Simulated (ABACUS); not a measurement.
## Geometry relaxation of BAs (part 1 of 2)

System: BAs (F-43m, 2 atoms in the cell).
Method: Kohn-Sham DFT of a periodic cell, LDA, GBRV ultrasoft 1.5 LDA, no spin polarisation (ABACUS 3.10.1).

The structure derives from an entry of the Crystallography Open Database.

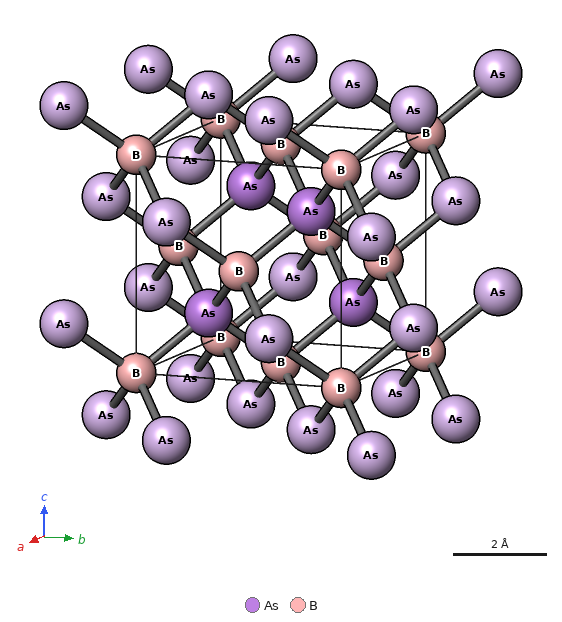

Figure 1. The input geometry (ball-and-stick view of the cell 4 times as large as that of the calculation, set on its symmetry axes, seen slightly off an axis; neighbours outside the cell are drawn fainter).

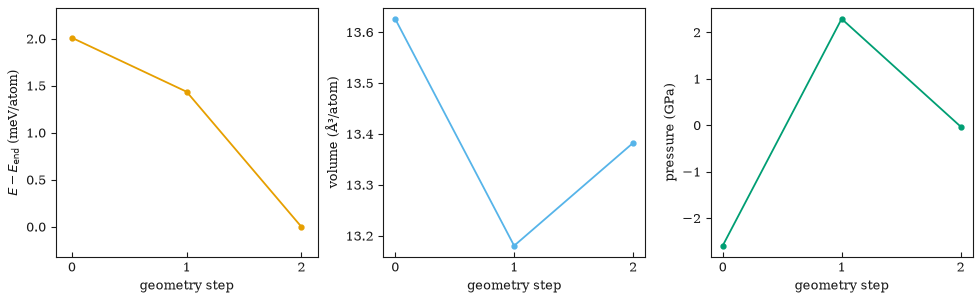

Figure 2. Progress of the relaxation, step by step (steps are counted from 0).

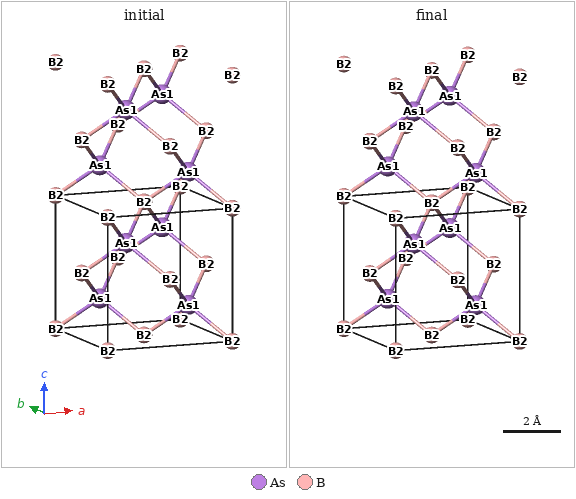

Figure 3. Before (left) and after (right) the relaxation, at one scale (ball-and-stick view of the cell 4 times as large as that of the calculation, set on its symmetry axes, repeated 1 × 1 × 2, seen slightly off an axis). The energy falls by 2.0 meV per atom in 2 geometry steps. All forces vanish by symmetry, so only the cell relaxes. The pressure goes from −2.59 to −0.03 GPa. The atoms keep their places relative to the cell (all moves are under 0.005 Å). The volume changes by −1.8 %, with a = b = c 4.777 → 4.748 Å (−0.6 %). Distances before and after: As1–B2 2.069 → 2.056 Å. The space group stays F-43m (No. 216). (Atoms are counted from 1 in the order of the input.)

The input that produced these results follows, with the program's output.

Input file
```
INPUT_PARAMETERS
suffix              BAs
calculation         cell-relax
basis_type          pw
pseudo_dir          ./
latname             fcc
symmetry            1
dft_functional      pz
ecutwfc             40
pseudo_rcut         10
nspin               1
nbands              8
ks_solver           dav
smearing_method     fd
smearing_sigma      0.00367493
scf_thr             1e-08
scf_nmax            100
mixing_type         broyden
mixing_beta         0.7
cal_force           1
cal_stress          1
ecutrho             320
relax_nmax          60
force_thr_ev        0.01
relax_method        cg
out_stru            1
stress_thr          1
kpar                4
```

File STRU
```
ATOMIC_SPECIES
As 74.9216 as_lda_v1.uspp.F.UPF
B 10.8100 b_lda_v1.4.uspp.F.UPF

LATTICE_CONSTANT
9.0272216973

ATOMIC_POSITIONS
Direct

As
0.0
1
0.2500000000 0.2500000000 0.2500000000 1 1 1

B
0.0
1
0.0000000000 0.0000000000 0.0000000000 1 1 1
```

File KPT
```
K_POINTS
0
Gamma
8 8 8 0 0 0
```

Command:
```bash
OMP_NUM_THREADS=1 mpirun -np 4 abacus > log
```

Output
```
ABACUS v3.10.1

               Atomic-orbital Based Ab-initio Computation at UStc

 ------------------------------------------------------------------------------------

 READING GENERAL INFORMATION
                           global_out_dir = OUT.BAs/
                           global_in_card = INPUT
                               pseudo_dir = ./
                              orbital_dir =
                                    DSIZE = 4
                                    GSIZE = 1

 READING UNITCELL INFORMATION
                                    ntype = 2
                  lattice constant (Bohr) = 9.02722
              lattice constant (Angstrom) = 4.777

 READING ATOM TYPE 1
                               atom label = As
                      L=0, number of zeta = 1
                      L=1, number of zeta = 1
                      L=2, number of zeta = 1
             number of atom for this type = 1

 READING ATOM TYPE 2
                               atom label = B
                      L=0, number of zeta = 1
                      L=1, number of zeta = 1
                      L=2, number of zeta = 1
             number of atom for this type = 1

                        TOTAL ATOM NUMBER = 2
DIRECT COORDINATES
    atom                   x                   y                   z     mag                  vx                  vy                  vz
taud_As1            0.2500000000        0.2500000000        0.2500000000  0.0000        0.0000000000        0.0000000000        0.0000000000
taud_B1            0.0000000000        0.0000000000        0.0000000000  0.0000        0.0000000000        0.0000000000        0.0000000000

                          Volume (Bohr^3) = 183.909
                             Volume (A^3) = 27.2524

 Lattice vectors: (Cartesian coordinate: in unit of a_0)
                 -0.5                  +0                +0.5
                   +0                +0.5                +0.5
                 -0.5                +0.5                  +0
 Reciprocal vectors: (Cartesian coordinate: in unit of 2 pi/a_0)
                   -1                  -1                  +1
                   +1                  +1                  +1
                   -1                  +1                  -1
 The esolver type has been set to : ksdft_pw

                PAO radial cut off (Bohr) = 10

 Read in pseudopotential file is as_lda_v1.uspp.F.UPF
                     pseudopotential type = US
          exchange-correlation functional = PZ
                 nonlocal core correction = 1
                        valence electrons = 5
                                     lmax = 2
                           number of zeta = 2
                     number of projectors = 6
                           L of projector = 0
                           L of projector = 0
                           L of projector = 1
                           L of projector = 1
                           L of projector = 2
                           L of projector = 2
                PAO radial cut off (Bohr) = 10

 Read in pseudopotential file is b_lda_v1.4.uspp.F.UPF
                     pseudopotential type = US
          exchange-correlation functional = PZ
                 nonlocal core correction = 1
                        valence electrons = 3
                                     lmax = 1
                           number of zeta = 2
                     number of projectors = 4
                           L of projector = 0
                           L of projector = 0
                           L of projector = 1
                           L of projector = 1
     initial pseudo atomic orbital number = 8

 SETUP THE ELECTRONS NUMBER
            electron number of element As = 5
      total electron number of element As = 5
             electron number of element B = 3
       total electron number of element B = 3
            AUTOSET number of electrons:  = 8
                           occupied bands = 4
                                   NBANDS = 8
                                   NLOCAL = 18

 SETUP THE PLANE WAVE BASIS
 energy cutoff for charge/potential (unit:Ry) = 160
            fft grid for charge/potential = [ 25, 25, 25 ]
                        fft grid division = [ 1, 1, 1 ]
        big fft grid for charge/potential = [ 40, 40, 40 ]
                                     nbxx = 64000
                                     nrxx = 15625

 SETUP PLANE WAVES FOR CHARGE/POTENTIAL
                    number of plane waves = 6231
                         number of sticks = 439

 PARALLEL PW FOR CHARGE/POTENTIAL
     PROC   COLUMNS(POT)             PW
        1            439           6231
 --------------- sum -------------------
        1            439           6231
                            number of |g| = 112
                                  max |g| = 328
                                  min |g| = 0

 energy cutoff for dense charge/potential (unit:Ry) = 320
      fft grid for dense charge/potential = [ 40, 40, 40 ]
                                     nrxx = 64000

 SETUP PLANE WAVES FOR dense CHARGE/POTENTIAL
                    number of plane waves = 17933
                         number of sticks = 913

 PARALLEL PW FOR dense CHARGE/POTENTIAL
     PROC   COLUMNS(POT)             PW
        1            913          17933
 --------------- sum -------------------
        1            913          17933
                            number of |g| = 223
                                  max |g| = 660
                                  min |g| = 0

----------- Double Check Mixing Parameters Begin ------------
mixing_type: broyden
mixing_beta: 0.7
mixing_gg0: 1
mixing_gg0_min: 0.1
mixing_ndim: 8
----------- Double Check Mixing Parameters End ------------

 LATTICE VECTORS: (CARTESIAN COORDINATE: IN UNIT OF A0)
                 -0.5                  +0                +0.5
                   +0                +0.5                +0.5
                 -0.5                +0.5                  +0
                       right hand lattice = 1
                                   NORM_A = 0.707107
                                   NORM_B = 0.707107
                                   NORM_C = 0.707107
                           ALPHA (DEGREE) = 60
                           BETA  (DEGREE) = 60
                           GAMMA (DEGREE) = 60

 The lattice vectors have been changed (STRU_SIMPLE.cif)

(for optimal symmetric configuration:)
                             BRAVAIS TYPE = 3
                     BRAVAIS LATTICE NAME = 03. Cubic F (face-centered)
                                    ibrav = 3
                                    IBRAV = 3
                                  BRAVAIS = FACE CENTERED CUBIC
                       LATTICE CONSTANT A = 1
Original cell was already a primitive cell.
                        ROTATION MATRICES = 48
              PURE POINT GROUP OPERATIONS = 24
                   SPACE GROUP OPERATIONS = 24
                                       C2 = 3
                                       C3 = 8
                                       C4 = 0
                                       C6 = 0
                                       S1 = 6
                                       S3 = 0
                                       S4 = 6
                                       S6 = 0
                              POINT GROUP = T_d
                                       C2 = 3
                                       C3 = 8
                                       C4 = 0
                                       C6 = 0
                                       S1 = 6
                                       S3 = 0
                                       S4 = 6
                                       S6 = 0
               POINT GROUP IN SPACE GROUP = T_d

 SETUP K-POINTS
                                    nspin = 1
                   Input type of k points = Monkhorst-Pack(Gamma)
                                   nkstot = 512
                       right hand lattice = 1
(for reciprocal lattice: )
                             BRAVAIS TYPE = 2
                     BRAVAIS LATTICE NAME = 02. Cubic I (body-centered)
                                    ibrav = 2
                       right hand lattice = 1
(for k-lattice: )
                             BRAVAIS TYPE = 2
                     BRAVAIS LATTICE NAME = 02. Cubic I (body-centered)
                                    ibrav = 2
                       right hand lattice = 1
                        ROTATION MATRICES = 48
                               nkstot_ibz = 29
K-POINTS REDUCTION ACCORDING TO SYMMETRY
     IBZ    DIRECT_X    DIRECT_Y    DIRECT_Z  WEIGHT  ibz2bz
       1  0.00000000  0.00000000  0.00000000  0.0020       0
       2  0.12500000  0.12500000  0.12500000  0.0156       1
       3  0.25000000  0.25000000  0.25000000  0.0156       2
       4  0.37500000  0.37500000  0.37500000  0.0156       3
       5  0.50000000  0.50000000  0.50000000  0.0078       4
       6  0.12500000  0.12500000  0.00000000  0.0117       9
       7  0.25000000  0.25000000  0.12500000  0.0469      10
       8  0.37500000  0.37500000  0.25000000  0.0469      11
       9  0.50000000  0.50000000  0.37500000  0.0469      12
      10  0.50000000  0.37500000  0.37500000  0.0469      13
      11  0.37500000  0.25000000  0.25000000  0.0469      14
      12  0.12500000  0.12500000  0.25000000  0.0234      15
      13  0.25000000  0.25000000  0.00000000  0.0117      18
      14  0.37500000  0.37500000  0.12500000  0.0469      19
      15  0.50000000  0.50000000  0.25000000  0.0469      20
      16 -0.37500000  0.37500000  0.37500000  0.0469      21
      17  0.50000000  0.25000000  0.25000000  0.0234      22
      18  0.37500000  0.37500000  0.00000000  0.0117      27
      19  0.50000000  0.50000000  0.12500000  0.0469      28
      20 -0.25000000  0.37500000  0.37500000  0.0234      29
      21  0.50000000  0.50000000  0.00000000  0.0059      36
      22  0.37500000  0.25000000  0.12500000  0.0469      83
      23  0.50000000  0.37500000  0.25000000  0.0938      84
      24  0.50000000  0.37500000 -0.37500000  0.0469      85
      25  0.50000000  0.37500000  0.12500000  0.0469      92
      26  0.50000000  0.37500000 -0.25000000  0.0938      93
      27 -0.37500000  0.37500000  0.25000000  0.0469      94
      28 -0.12500000  0.50000000  0.37500000  0.0234     101
      29  0.50000000  0.25000000 -0.25000000  0.0117     166

                               nkstot now = 29
[... K-POINTS DIRECT COORDINATES: 29 rows ...]

           k-point number in this process = 8
       minimum distributed K point number = 7
[... stars of the k points ...]

[... K-POINTS CARTESIAN COORDINATES: 8 rows ...]

[... K-POINTS DIRECT COORDINATES: 8 rows ...]

 SETUP PLANE WAVES FOR WAVE FUNCTIONS
     energy cutoff for wavefunc (unit:Ry) = 40
              fft grid for wave functions = [ 25, 25, 25 ]
                    number of plane waves = 1037
                         number of sticks = 139

 PARALLEL PW FOR WAVE FUNCTIONS
     PROC   COLUMNS(POT)             PW
        1            139           1037
 --------------- sum -------------------
        1            139           1037

 SETUP NONLOCAL PSEUDOPOTENTIALS IN PLANE WAVE BASIS
 As non-local projectors:
 projector 1 L=0
 projector 2 L=0
 projector 3 L=1
 projector 4 L=1
 projector 5 L=2
 projector 6 L=2
 B non-local projectors:
 projector 1 L=0
 projector 2 L=0
 projector 3 L=1
 projector 4 L=1
      TOTAL NUMBER OF NONLOCAL PROJECTORS = 26

 Init Non-Local PseudoPotential table :
 Init Non-Local-Pseudopotential done.

                                     npwx = 797

 Make real space PAO into reciprocal space.
       max mesh points in Pseudopotential = 697
     dq(describe PAO in reciprocal space) = 0.01
                                    max q = 1272

 number of pseudo atomic orbitals for As is 2
WARNING: norm of atomic wavefunction # 2 of atomic type As is 0.999965, renormalized

 number of pseudo atomic orbitals for B is 2
WARNING: norm of atomic wavefunction # 1 of atomic type B is 0.999999, renormalized
WARNING: norm of atomic wavefunction # 2 of atomic type B is 0.999884, renormalized

 -------------------------------------------
 STEP OF RELAXATION : 1
 -------------------------------------------
                                 init_chg = atomic

 PW ALGORITHM --------------- ION=   1  ELEC=   1--------------------------------

 Density error is 0.151351023923
                          Error Threshold = 0.01
----------------------------------------------------------
     Energy           Rydberg                 eV
----------------------------------------------------------
 E_KohnSham     -46.1532522382       -627.9472116706
 E_Harris       -45.8371339036       -623.6462010781
 E_Fermi        0.6086262503         8.2807849561
----------------------------------------------------------

 PW ALGORITHM --------------- ION=   1  ELEC=   2--------------------------------

 Density error is 0.0227651147492
                          Error Threshold = 0.00189188779904
----------------------------------------------------------
     Energy           Rydberg                 eV
----------------------------------------------------------
 E_KohnSham     -46.1872810282       -628.4101971109
 E_Harris       -46.2585045062       -629.3792422428
 E_Fermi        0.6553681825         8.9167415696
----------------------------------------------------------

 PW ALGORITHM --------------- ION=   1  ELEC=   3--------------------------------

 Density error is 0.000724289865551
                          Error Threshold = 0.000284563934365
----------------------------------------------------------
     Energy           Rydberg                 eV
----------------------------------------------------------
 E_KohnSham     -46.1916802965       -628.4700522264
 E_Harris       -46.1595757941       -628.0332480624
 E_Fermi        0.6521330967         8.8727259692
----------------------------------------------------------

 PW ALGORITHM --------------- ION=   1  ELEC=   4--------------------------------

 Density error is 6.66840756805e-06
                          Error Threshold = 9.05362331939e-06
----------------------------------------------------------
     Energy           Rydberg                 eV
----------------------------------------------------------
 E_KohnSham     -46.1918274665       -628.4720545768
 E_Harris       -46.1893071241       -628.4377635604
 E_Fermi        0.6553772301         8.9168646683
----------------------------------------------------------

 PW ALGORITHM --------------- ION=   1  ELEC=   5--------------------------------

 Density error is 4.68911610383e-07
                          Error Threshold = 8.33550946007e-08
```
